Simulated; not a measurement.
Given this structure:

```xyz
24
Lattice="4.7067 0.0000 0.0000 0.0000 7.9790 0.0000 0.0000 0.0000 8.7829" Properties=species:S:1:pos:R:3 pbc="T T T"
Al    3.5300    4.6202    6.5872
Al    3.5300    7.3483    6.5872
Al    2.3534    5.3536    4.3915
Al    2.3534    2.6255    4.3915
Ru    3.5300    1.9948    6.5872
Ru    2.3534    0.0000    4.3915
Al    3.5300    0.6307    2.1957
Al    3.5300    3.3588    2.1957
Al    2.3534    1.3640    0.0000
Al    2.3534    6.6150    0.0000
Ru    3.5300    5.9843    2.1957
Ru    2.3534    3.9895    0.0000
Al    1.1767    4.6202    2.1957
Al    1.1767    7.3483    2.1957
Al    0.0000    5.3536    0.0000
Al    0.0000    2.6255    0.0000
Ru    1.1767    1.9948    2.1957
Ru    0.0000    0.0000    0.0000
Al    1.1767    0.6307    6.5872
Al    1.1767    3.3588    6.5872
Al    0.0000    1.3640    4.3915
Al    0.0000    6.6150    4.3915
Ru    1.1767    5.9843    6.5872
Ru    0.0000    3.9895    4.3915
```

Interpret the file: composition, symmetry and coordination.

This is Al₂Ru. The structure has Fddd (No. 70) symmetry and a face-centred orthorhombic lattice. The cell has 24 atoms, namely 16 Al, 8 Ru. The neighbours of Al are five Al and five Ru (2.60 to 2.73 Å to Al, 2.57 to 2.72 Å to Ru). Each Ru atom is coordinated by ten Al at 2.57 to 2.72 Å. Some metal-metal contacts may not be counted. The bonds build a three-dimensional framework.

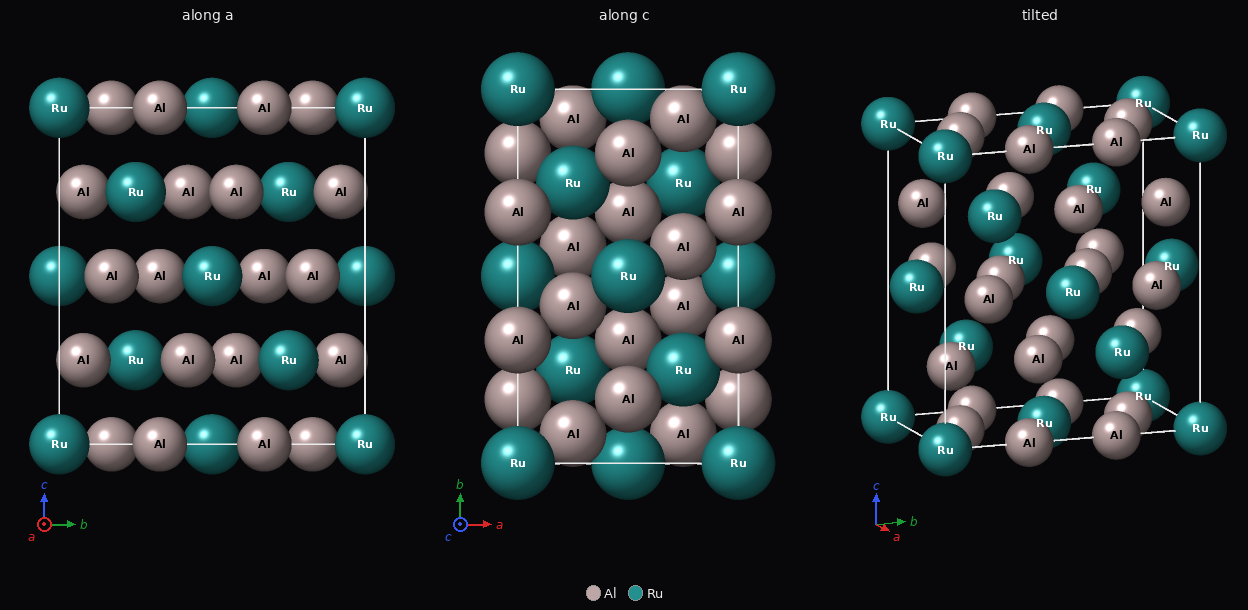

The crystal in a spheres-only representation, seen along the a axis, along the c axis and slightly off an axis. The lines enclose the conventional unit cell; boundary atoms appear with their images. Colours: aluminium light grey, ruthenium teal.

The model was built from a structure listed in the Materials Project. Earlier steps of the study may have refined or changed the cell and positions. It went into a calculation with the program.

Time and hardware: a run of the r2SCAN single point behind this (6 atoms in its input) needed 2.4 min on one thread of Intel Xeon 6975P-C (Granite Rapids), with a peak memory of 1.4 GiB. The command was `dft run input.yaml --threads 1 --pin off --max-ram 2560MiB --backend cpu --events-out ev --progress --plain --runs-dir out`. The host was shared, and the program was a development build.
